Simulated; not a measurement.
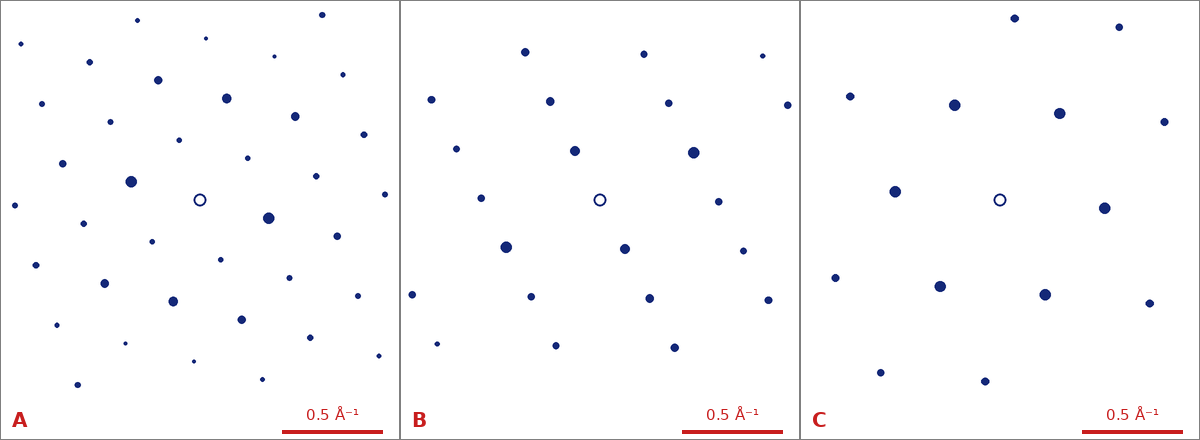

Simulated selected-area electron diffraction patterns (200 kV, kinematic approximation, thin crystal, B = 0.5 Å² for all atoms).

All three come from As, space group R-3m (No. 166), a = 3.806 Å, c = 10.881 Å (hexagonal axes). Structure: coordinates from a relaxation with DFT PBE, scalar-relativistic, plane waves, PAW.

Q: Assign the zone axes [001], [210], [211] to A, B and C.

A: A is [211]: centred rectangular net of 0 1 -1 at d = 3.15 Å and -1 1 1 at d = 3.15 Å, at 68.0°. B is [210]: rectangular net of 0 0 3 at d = 3.63 Å and 1 -2 0 at d = 1.90 Å, at 90.0°. C is [001]: hexagonal net of 2 -1 0 at d = 1.90 Å and 1 1 0 at d = 1.90 Å, at 60.0°.

Time and hardware: the PBE cell relaxation behind this (2 atoms in its input) needed 57 s of wall time on one thread (processor not recorded). The program was a development build.
